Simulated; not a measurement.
**Geometry relaxation, with input and output: NaTa12 (part 1 of 3)**

System: NaTa12 (slab, 13 atoms in the cell).
Method: DFT PBE, scalar-relativistic, plane waves, PAW, PAW set soft_1, no spin polarisation.

The structure derives from an entry of the Crystallography Open Database. The input holds or restrains some coordinates.

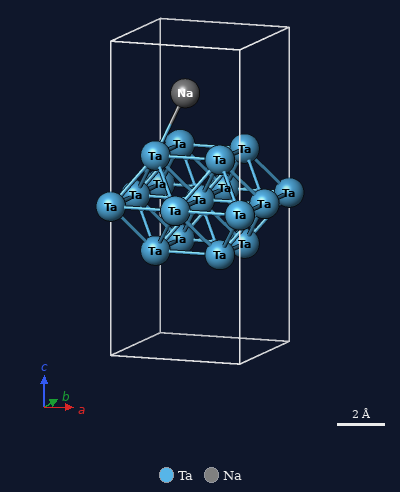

*The input geometry (ball-and-stick view of the cell of the calculation, with the vacuum cut short, seen slightly off an axis). An atom can appear more than once, as a periodic image.*

Near neighbours in the periodic cell (some may lie outside the picture): Ta has 8 Ta at 2.97 to 2.99 Å; Ta has 12 Ta at 2.97 to 2.99 Å; Ta has 1 Na at 2.99 Å and 8 Ta at 2.97 to 2.99 Å; Na has 1 Ta at 2.99 Å.

**Key numbers**

| quantity | value |
| --- | --- |
| outcome | converged under the restraints of the input |
| electrons treated | 165 |
| free energy | −120672.5053 eV |
| work function, top face | 2.18 eV |
| work function, bottom face | 4.61 eV |
| Fermi energy | 3.878 eV |
| gap on the k-point mesh | none (metallic) |
| final volume | 701.80 Å³ |
| work function (upper face) | 2.18 eV |
| largest force (length of the vector) at the end, held atoms and coordinates included | 0.685 eV/Å |
| hardware | 4 threads of Arm Neoverse N1, 98 GiB of memory available, shared host |
| wall time | 7.3 min (CPU time 29 min) |
| peak memory | 1.7 GiB |

**Remarks**

Warnings of the run: the density in the vacuum is higher than it should be, so vacuum levels may be off; the exchange-correlation potential is rough where the density is thin. Spin–orbit coupling is left out, which matters for Ta.

**Input**
```yaml
crystal:
  lattice:
    - [5.9723607034, 0.0, 0.0]
    - [0.0, 5.9723607034, 0.0]
    - [0.0, 0.0, 19.6753827645]
  atoms:
    - { symbol: Ta, position: [0.25, 0.25, 0.2032997298] }
    - { symbol: Ta, position: [0.25, 0.75, 0.2032997298] }
    - { symbol: Ta, position: [0.75, 0.25, 0.2032997298] }
    - { symbol: Ta, position: [0.75, 0.75, 0.2032997298] }
    - { symbol: Ta, position: [0.0, 0.0, 0.3094166862] }
    - { symbol: Ta, position: [0.0, 0.5, 0.3094166862] }
    - { symbol: Ta, position: [0.5, 0.0, 0.3094166862] }
    - { symbol: Ta, position: [0.5, 0.5, 0.3094166862] }
    - { symbol: Ta, position: [0.25, 0.25, 0.4155132768] }
    - { symbol: Ta, position: [0.25, 0.75, 0.4155132768] }
    - { symbol: Ta, position: [0.75, 0.25, 0.4155132768] }
    - { symbol: Ta, position: [0.75, 0.75, 0.4155132768] }
    - { symbol: Na, position: [0.4166666667, 0.4166666667, 0.5494194949] }
basis:
  ecutwfc: 420
kpoints:
  mp_grid: { grid: [5, 5, 1] }
hamiltonian:
  xc: pbe
  pseudopotentials: { kind: paw, paw: { folder: soft_1 } }
scf:
  occupations: { method: gaussian, width: 0.1 }
output:
  forces: true
  eigenvalues: true
  write_density: true
  write_potential: true
  elf: true
  volumetric_format: npy
relax:
  adjacent_minimum: "off"
  f_tol: 0.025
  max_steps: 30
  constraints: [{ sites: [0, 1, 2, 3, 4, 5, 6, 7] }, { sites: [12], fix: xy }]
efield:
  axis: 3
  dipole_correction: true
  ramp_width: 0.04
```

Launched with:
```bash
dft run input.yaml --threads 4 --pin off --max-ram 12288MiB --backend cpu --events-out ev --progress --plain --runs-dir out
```

**Output**
```
Engine: dft, aarch64-unknown-linux-gnu
Pseudopotentials: kind: paw
Pseudopotential: Ta, paw, valence charge 13, recommended cutoff 420 eV (normal), [file]
Pseudopotential: Na, paw, valence charge 9, recommended cutoff 420 eV (normal), [file]
Functional definition: PBE
  parameter kappa = 0.804
  parameter beta = 0.06672455060314922
  exchange = pbe_x(kappa = kappa, mu = beta*pi^2/3)
  correlation = pbe_c(beta = beta)
Crystal: 13 atoms, lattice volume = 701.803 Å³
Basis set: ecut = 420 eV, 13665 PW (Γ), exchange–correlation on 80×80×270 points (8 copies of the dense FFT grid, shifted against one another)
Bands: 99, of which v1, the nominal top of the filled ones, is band 83 counted from 1 (82 counted from 0)
Symmetry: 2 space group operations
Space group: Cm (ITA 8), of the structure as read, at distance tolerance 8.9e-5 Å
k-points: 9 of 25 (time reversal used)
Non-local potential: Ta, projectors of the file, l = 0: 3, l = 1: 2, l = 2: 2, l = 3: 1
Non-local potential: Na, projectors of the file, l = 0: 3, l = 1: 2, l = 2: 1
PAW form: soft (Blöchl's): semilocal exchange-correlation on the pseudo side does not see the compensation charge
PAW one-centre angular grid: Ta, 590 points (default); XC on 64 Gauss nodes
PAW one-centre angular grid: Na, 110 points (default); XC on 64 Gauss nodes
Initial density: superposition of atomic densities (neutral atoms: chi_scale 0, normalization atom)
Initial wavefunctions: pseudopotential atomic-orbital guess
Functional: x = pbe(κ = 0.804, μ = 0.2195149727645171), c = pbe(β = 0.06672455060314922)
SCF iter   1: F=—  HF=-120681.636278 eV  |F-HF|=—  |Δ(HF+E_count)|=         —  Δρ=3.90e-2  dr2=1.02e2  ethr=3.10e-3  p=0.000 e·Å  D=2.39e-6 V/Å  ΔV_dip=-0.00 eV  dr2_dipole=2.07e-2  V_vac-E_F(+/−)=6.54/6.54 eV  ⟨swp⟩=10.6  Hψ=4130  notcnv=0
efield: sawtooth ramp at fractional position 0.8564 (placed from the atoms, in the widest stretch of the axis that holds none; the zero of the levels goes with the place), width 0.0400; the density the first Hamiltonian is built on has a dipole p = 0.000 e·Å; the dipole correction subtracts the counter field D = 2.39e-6 V/Å, which shifts the + side's vacuum level by -0.00 eV against the − side's; the planar-averaged density in the ramp window peaks in size at 6.7e-6 e/Å³
preconditioner: auto → LDOS  [metal: Δε(μ)=0.016 eV  Ē_g=3.683 eV  σ=0.100 eV  W_gap=0.09  n_scr=104 (ndim 8)  ℏωp=10.9 eV  f_vac=0.527  D(μ)=23.78/eV (n_scr^D=202)  β→1.0]
SCF iter   2: F=—  HF=-120672.364958 eV  |F-HF|=—  |Δ(HF+E_count)|=    9.27e0  Δρ=2.14e-2  dr2=8.29e0  ethr=3.10e-3  p=0.587 e·Å  D=1.51e-1 V/Å  ΔV_dip=-2.98 eV  dr2_dipole=1.22e-1  V_vac-E_F(+/−)=1.28/4.26 eV  ⟨swp⟩=8.1  Hψ=2553  notcnv=2  defer=50
SCF iter   3: F=—  HF=-120672.001432 eV  |F-HF|=—  |Δ(HF+E_count)|=   3.64e-1  Δρ=5.98e-3  dr2=8.64e-1  ethr=3.10e-3  p=0.456 e·Å  D=1.18e-1 V/Å  ΔV_dip=-2.31 eV  dr2_dipole=5.91e-3  V_vac-E_F(+/−)=2.55/4.86 eV  ⟨swp⟩=4.9  Hψ=1816  notcnv=0  defer=48
SCF iter   4: F=—  HF=-120671.893949 eV  |F-HF|=—  |Δ(HF+E_count)|=   1.07e-1  Δρ=1.78e-3  dr2=3.05e-2  ethr=5.24e-4  p=0.480 e·Å  D=1.24e-1 V/Å  ΔV_dip=-2.44 eV  dr2_dipole=7.03e-5  V_vac-E_F(+/−)=2.24/4.67 eV  ⟨swp⟩=3.0  Hψ=1639  notcnv=0  defer=50
SCF iter   5: F=—  HF=-120671.895102 eV  |F-HF|=—  |Δ(HF+E_count)|=   1.15e-3  Δρ=5.95e-4  dr2=2.81e-3  ethr=1.85e-5  p=0.485 e·Å  D=1.25e-1 V/Å  ΔV_dip=-2.46 eV  dr2_dipole=6.00e-4  V_vac-E_F(+/−)=2.16/4.62 eV  ⟨swp⟩=4.3  Hψ=1781  notcnv=0  defer=50
SCF iter   6: F=—  HF=-120671.895642 eV  |F-HF|=—  |Δ(HF+E_count)|=   5.40e-4  Δρ=1.82e-4  dr2=5.76e-4  ethr=1.70e-6  p=0.475 e·Å  D=1.23e-1 V/Å  ΔV_dip=-2.41 eV  dr2_dipole=4.49e-5  V_vac-E_F(+/−)=2.19/4.60 eV  ⟨swp⟩=2.4  Hψ=1461  notcnv=0  defer=50
SCF iter   7: F=—  HF=-120671.895757 eV  |F-HF|=—  |Δ(HF+E_count)|=   1.15e-4  Δρ=6.71e-5  dr2=6.20e-5  ethr=3.49e-7  p=0.471 e·Å  D=1.21e-1 V/Å  ΔV_dip=-2.39 eV  dr2_dipole=5.75e-6  V_vac-E_F(+/−)=2.22/4.60 eV  ⟨swp⟩=2.9  Hψ=1252  notcnv=0  defer=50
SCF iter   8: F=-120671.895746 eV  HF=-120671.895750 eV  |F-HF|=3.29e-6  |Δ(HF+E_count)|=   7.22e-6  Δρ=2.63e-5  dr2=1.08e-5  ethr=9.47e-9  p=0.471 e·Å  D=1.21e-1 V/Å  ΔV_dip=-2.39 eV  dr2_dipole=1.13e-6  V_vac-E_F(+/−)=2.22/4.60 eV  ⟨swp⟩=42.4  Hψ=12372  notcnv=0
WARN: efield: at this solve's end the planar-averaged density reaches 1.83e-5 e/Å³ inside the ramp window [0.8055, 0.9472] (bound 1e-5 e/Å³); by the running means of the window's planes the mean density over a ramp is at most 1.83e-5 e/Å³, which is held to the bound (the quickstart, § The vacuum guard, A window that rings); the window's nearer edge stands 5.04 Å from this solve's nearest atom along the axis. Its work functions, free energy, forces, stress, dipole, levels and responses can be off, and this figure does not tell by how much. A short vacuum, a low `basis.ecutwfc` or `basis.ecutrho_ratio` and negative occupations (`scf.occupations.method`) can put density there. See the manual's quickstart, § The vacuum guard
SCF 1 converged in 8 iterations: F = -120671.895746 eV  dr2 = 1.08e-5
  greatest PAW one-centre occupation: 0.999 electrons in one spin orbital (limit 2), on the Na atom at site 12 (counted from 0), in its partial waves of l = 0
relax step   1: F+E_penalty+E_count = -120671.89574637 eV  Δ(F+E_penalty+E_count) = +0.000e0 eV  max|allowed force component| = 3.786e-1 eV/Å  Δτ_max = 0.0000 Å  (8 SCF iters, dr2 threshold 1.56e-5 eV, accepted)
Initial density: handed on by an earlier stage of this run
Initial wavefunctions: those handed on with the density
iter 1 solved again at ethr=1.12e-3 eV; its pass at ethr=3.10e-3 eV (dr2=1.84e0 eV) is discarded
SCF iter   1: F=—  HF=-120672.011705 eV  |F-HF|=—  |Δ(HF+E_count)|=         —  Δρ=6.84e-3  dr2=2.21e0  ethr=1.12e-3  p=0.471 e·Å  D=1.21e-1 V/Å  ΔV_dip=-2.39 eV  dr2_dipole=4.75e-1  V_vac-E_F(+/−)=2.25/4.64 eV  ⟨swp⟩=1.3  Hψ=2847  notcnv=0  defer=35
efield: sawtooth ramp at fractional position 0.8564 (handed on by an earlier solve), width 0.0400; the density the first Hamiltonian is built on has a dipole p = 0.471 e·Å; the dipole correction subtracts the counter field D = 1.21e-1 V/Å, which shifts the + side's vacuum level by -2.39 eV against the − side's; the planar-averaged density in the ramp window peaks in size at 1.6e-5 e/Å³
preconditioner: auto → LDOS  [metal: Δε(μ)=0.055 eV  Ē_g=3.087 eV  σ=0.100 eV  W_gap=0.30  n_scr=104 (ndim 8)  ℏωp=10.9 eV  f_vac=0.527  D(μ)=16.96/eV (n_scr^D=92)  β→1.0]
SCF iter   2: F=—  HF=-120671.894809 eV  |F-HF|=—  |Δ(HF+E_count)|=   1.17e-1  Δρ=2.09e-3  dr2=1.13e-1  ethr=1.12e-3  p=0.466 e·Å  D=1.20e-1 V/Å  ΔV_dip=-2.36 eV  dr2_dipole=2.46e-2  V_vac-E_F(+/−)=2.27/4.64 eV  ⟨swp⟩=2.6  Hψ=1150  notcnv=0  defer=35
SCF iter   3: F=—  HF=-120671.894302 eV  |F-HF|=—  |Δ(HF+E_count)|=   5.07e-4  Δρ=1.18e-3  dr2=3.55e-2  ethr=6.85e-5  p=0.460 e·Å  D=1.19e-1 V/Å  ΔV_dip=-2.33 eV  dr2_dipole=4.59e-3  V_vac-E_F(+/−)=2.26/4.60 eV  ⟨swp⟩=2.0  Hψ=1533  notcnv=0  defer=35
SCF iter   4: F=—  HF=-120671.888654 eV  |F-HF|=—  |Δ(HF+E_count)|=   5.65e-3  Δρ=2.19e-4  dr2=1.02e-3  ethr=2.15e-5  p=0.456 e·Å  D=1.18e-1 V/Å  ΔV_dip=-2.31 eV  dr2_dipole=3.60e-5  V_vac-E_F(+/−)=2.28/4.59 eV  ⟨swp⟩=2.0  Hψ=1456  notcnv=0  defer=35
SCF iter   5: F=—  HF=-120671.888440 eV  |F-HF|=—  |Δ(HF+E_count)|=   2.14e-4  Δρ=5.35e-5  dr2=4.50e-5  ethr=6.17e-7  p=0.456 e·Å  D=1.18e-1 V/Å  ΔV_dip=-2.31 eV  dr2_dipole=1.41e-5  V_vac-E_F(+/−)=2.28/4.59 eV  ⟨swp⟩=3.0  Hψ=1584  notcnv=0  defer=35
iter 6 did not close the SCF: its close was put off until two iterations running show no level that it waits for move by more than its bar (scf_convergence_deferred on its scf_iter line)
SCF iter   6: F=-120671.888447 eV  HF=-120671.888449 eV  |F-HF|=1.38e-6  |Δ(HF+E_count)|=   8.67e-6  Δρ=1.90e-5  dr2=4.65e-6  ethr=5.43e-9  p=0.456 e·Å  D=1.18e-1 V/Å  ΔV_dip=-2.31 eV  dr2_dipole=4.67e-9  V_vac-E_F(+/−)=2.28/4.59 eV  ⟨swp⟩=30.0  Hψ=9907  notcnv=0
iter 7 did not close the SCF: its close was put off until two iterations running show no level that it waits for move by more than its bar (scf_convergence_deferred on its scf_iter line)
SCF iter   7: F=-120671.888450 eV  HF=-120671.888450 eV  |F-HF|=2.57e-7  |Δ(HF+E_count)|=   1.09e-6  Δρ=6.11e-6  dr2=5.17e-7  ethr=2.82e-9  p=0.456 e·Å  D=1.18e-1 V/Å  ΔV_dip=-2.31 eV  dr2_dipole=4.67e-8  V_vac-E_F(+/−)=2.28/4.59 eV  ⟨swp⟩=13.3  Hψ=7730  notcnv=0
SCF iter   8: F=-120671.888450 eV  HF=-120671.888450 eV  |F-HF|=2.16e-8  |Δ(HF+E_count)|=   8.24e-8  Δρ=1.75e-6  dr2=3.94e-8  ethr=3.13e-10  p=0.456 e·Å  D=1.18e-1 V/Å  ΔV_dip=-2.31 eV  dr2_dipole=1.01e-11  V_vac-E_F(+/−)=2.28/4.59 eV  ⟨swp⟩=11.1  Hψ=7050  notcnv=0
WARN: efield: at this solve's end the planar-averaged density reaches 1.54e-5 e/Å³ inside the ramp window [0.8055, 0.9472] (bound 1e-5 e/Å³); the window's nearer edge stands 4.88 Å from this solve's nearest atom along the axis. Its work functions, free energy, forces, stress, dipole, levels and responses can be off, and this figure does not tell by how much. A short vacuum, a low `basis.ecutwfc` or `basis.ecutrho_ratio` and negative occupations (`scf.occupations.method`) can put density there. See the manual's quickstart, § The vacuum guard
SCF 2 converged in 8 iterations: F = -120671.888450 eV  dr2 = 3.94e-8
relax step   2: F+E_penalty+E_count = -120671.88844990 eV  Δ(F+E_penalty+E_count) = +7.296e-3 eV  max|allowed force component| = 5.190e-1 eV/Å  Δτ_max = 0.1719 Å  (8 SCF iters, dr2 threshold 8.96e-6 eV, rejected (line search))
[... from here on the SCF iterations and repeated set-up lines of each step are left out, up to the last step ...]
SCF 3 converged in 8 iterations: F = -120671.952114 eV  dr2 = 5.37e-8
relax step   3: F+E_penalty+E_count = -120671.95211397 eV  Δ(F+E_penalty+E_count) = -5.637e-2 eV  max|allowed force component| = 1.732e-1 eV/Å  Δτ_max = 0.0838 Å  (8 SCF iters, accepted)
SCF 4 converged in 6 iterations: F = -120671.968876 eV  dr2 = 4.51e-7
relax step   4: F+E_penalty+E_count = -120671.96887623 eV  Δ(F+E_penalty+E_count) = -1.676e-2 eV  max|allowed force component| = 1.222e-1 eV/Å  Δτ_max = 0.0792 Å  (6 SCF iters, dr2 threshold 1.88e-6 eV, accepted)
SCF 5 converged in 6 iterations: F = -120671.998155 eV  dr2 = 5.52e-7
relax step   5: F+E_penalty+E_count = -120671.99815519 eV  Δ(F+E_penalty+E_count) = -2.928e-2 eV  max|allowed force component| = 1.952e-1 eV/Å  Δτ_max = 0.1010 Å  (6 SCF iters, dr2 threshold 3.13e-6 eV, accepted)
SCF 6 converged in 6 iterations: F = -120672.170814 eV  dr2 = 1.33e-6
relax step   6: F+E_penalty+E_count = -120672.17081448 eV  Δ(F+E_penalty+E_count) = -1.727e-1 eV  max|allowed force component| = 3.677e-1 eV/Å  Δτ_max = 0.1814 Å  (6 SCF iters, dr2 threshold 1.90e-5 eV, accepted)
SCF 7 converged in 5 iterations: F = -120672.275991 eV  dr2 = 4.81e-5
relax step   7: F+E_penalty+E_count = -120672.27599112 eV  Δ(F+E_penalty+E_count) = -1.052e-1 eV  max|allowed force component| = 3.614e-1 eV/Å  Δτ_max = 0.1623 Å  (5 SCF iters, dr2 threshold 1.00e-4 eV, accepted)
SCF 8 converged in 6 iterations: F = -120672.489615 eV  dr2 = 1.55e-5
relax step   8: F+E_penalty+E_count = -120672.48961474 eV  Δ(F+E_penalty+E_count) = -2.136e-1 eV  max|allowed force component| = 4.009e-1 eV/Å  Δτ_max = 0.1937 Å  (6 SCF iters, dr2 threshold 1.00e-4 eV, accepted)
SCF 9 converged in 5 iterations: F = -120672.478890 eV  dr2 = 1.39e-5
relax step   9: F+E_penalty+E_count = -120672.47889045 eV  Δ(F+E_penalty+E_count) = +1.072e-2 eV  max|allowed force component| = 2.427e-1 eV/Å  Δτ_max = 0.0830 Å  (5 SCF iters, dr2 threshold 1.00e-4 eV, rejected (line search))
SCF 10 converged in 8 iterations: F = -120672.502239 eV  dr2 = 3.13e-8
relax step  10: F+E_penalty+E_count = -120672.50223893 eV  Δ(F+E_penalty+E_count) = -1.262e-2 eV  max|allowed force component| = 9.293e-2 eV/Å  Δτ_max = 0.0404 Å  (8 SCF iters, accepted)
SCF 11 converged in 7 iterations: F = -120672.504160 eV  dr2 = 8.10e-8
relax step  11: F+E_penalty+E_count = -120672.50416030 eV  Δ(F+E_penalty+E_count) = -1.921e-3 eV  max|allowed force component| = 4.030e-2 eV/Å  Δτ_max = 0.0460 Å  (7 SCF iters, accepted)
```
